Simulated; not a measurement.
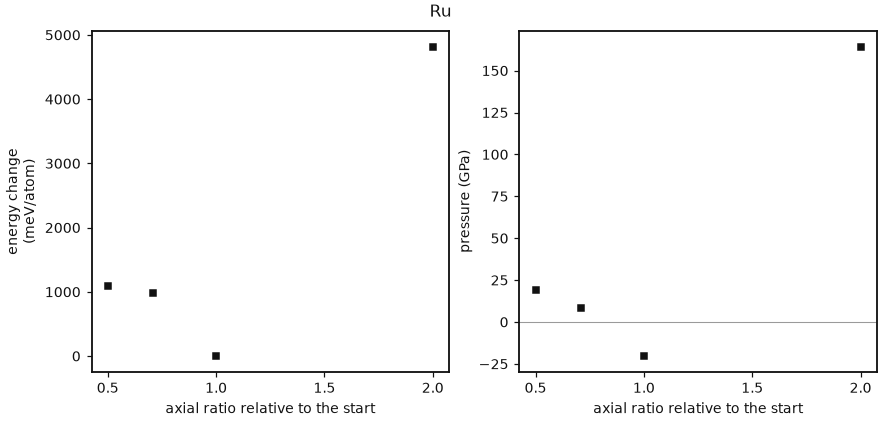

The figure shows the energy change and pressure against relative axial ratio for Ru, space group Fm-3m (No. 225).

Cell as given: a = 2.708 Å, b = 2.708 Å, c = 2.708 Å, α = 60.00°, β = 60.00°, γ = 60.00°; 1 atom.

Method: deformation of a crystal at fixed volume, lengths along the axis scaled against those across it, fractional coordinates fixed, by plane-wave density functional theory with PAW datasets, free energies less that of the undisturbed cell, pressure positive in compression; scalar-relativistic. Level: LDA, no spin polarisation.

wave cutoff 420 eV; k mesh 24×24×24; occupations Gaussian; smearing width 0.15 eV; k shift (0, 0, 0) (mesh steps); start as given; path trigonal; axis direction (0.5774, 0.5774, 0.5774) (Cartesian unit vector).

Give the values behind the plot as a table.

| axial ratio relative to the start | energy change (meV/atom) | pressure (GPa) |
| --- | --- | --- |
| 0.50 | 1092 | 19 |
| 0.71 | 988 | 9 |
| 1.00 | 0 | −20 |
| 2.00 | 4815 | 164 |

Note: reference crystal is not relaxed.

Cost: 4 of the runs behind this (LDA single point) took 1.6 to 5.9 s of wall time each, on one thread (processor not recorded). Launch command: `dft run input.yaml --threads 1 --pin off --max-ram 1228MiB --backend cpu --events-out ev --progress --plain --runs-dir out`. The program was a development build.
